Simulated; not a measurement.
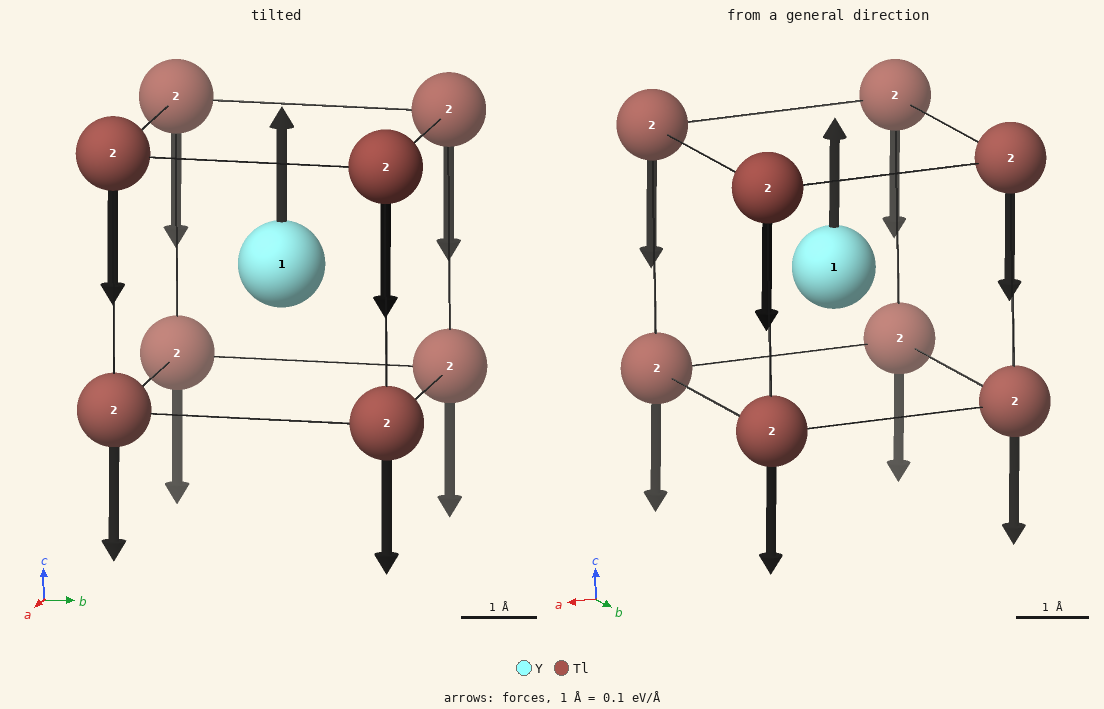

View slightly off an axis and from a general direction, drawn as a spheres-only model. The wireframe shows the simulation cell. The arrows are the computed forces on the atoms.

System: YTl. The calculation used DFT PBE, scalar-relativistic, plane waves, PAW, with 420 eV cutoff, a 10×10×10 mesh of k-points, Gaussian smearing of 0.1 eV, no spin polarisation.

Are the forces small enough to call this converged?

No. The atoms still feel forces of up to about 0.16 eV/Å, above a usual threshold of 0.01 to 0.03 eV/Å.

Which atom feels the largest force?

Y1 and Tl2, about 0.16 eV/Å.

Provenance: a structure as deposited in the Crystallography Open Database. The cell was then strained or its atoms displaced on purpose. An electronic-structure calculation with the program was run on it.

Cost: the PBE single point behind this (2 atoms in its input) took 11 s (wall time) on one thread (processor not recorded). The program was a development build.
